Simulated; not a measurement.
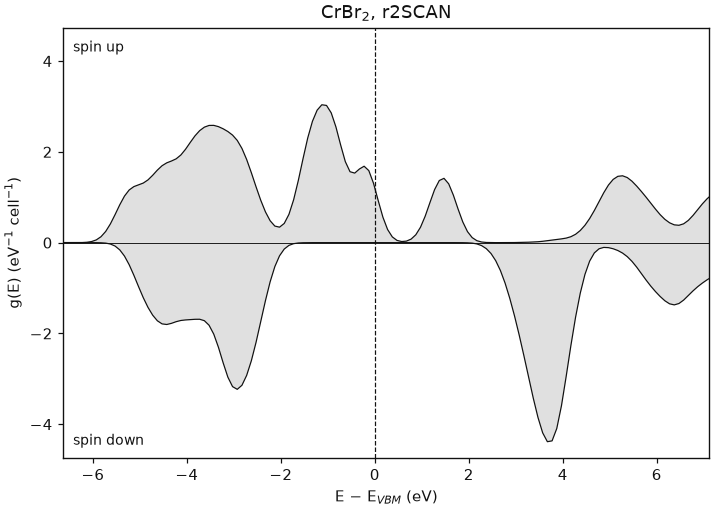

Density of states. Energies are counted from the top of the valence band. Spin-down states are drawn negative. The DOS curve is built from the levels of the k mesh with Gaussians 0.55 eV wide, which also blur the band edges; ripples of that width can come from the mesh.

Structure: CrBr2, space group C2/m, 3 atoms in the primitive cell; a = 4.17 Å, b = 4.17 Å, c = 6.51 Å, α = 95.76°, β = 95.76°, γ = 52.12°.

Computed with an electronic-structure code: r2SCAN, all-electron LAPW, collinear spin, ferromagnetic start, no spin-orbit coupling, 8×8×4 k mesh, Fermi-Dirac smearing of 0.05 eV.

Question: Metal or insulator, going by the density of states?

Answer: There is a gap; over the k points computed it is 1.12 eV (indirect; the smallest direct gap on the k mesh is 1.30 eV).

Question: What do the unequal spin channels mean for the moment?

Answer: The two spin channels differ: the cell has a net moment of 4.0 μB, with spin up in the majority.

The run ends ferromagnetic, with 4.00 μB a cell. Spin-orbit coupling is left out, which matters for Br. The magnetic state is the one that this start led to; another may lie lower. LDA, GGA and most meta-GGA functionals understate gaps. The cell is a database's computed one.

Run time: a run of the r2SCAN band structure behind this (3 atoms in its input) took 24 s of wall time on 4 threads of Intel Xeon 6975P-C (Granite Rapids), with a peak memory of 1 GiB. Launch command: `dft run input.yaml --threads 4 --pin off --max-ram 12288MiB --backend cpu --events-out ev --progress --plain --runs-dir out`. The host was shared with other jobs. The program was a development build.
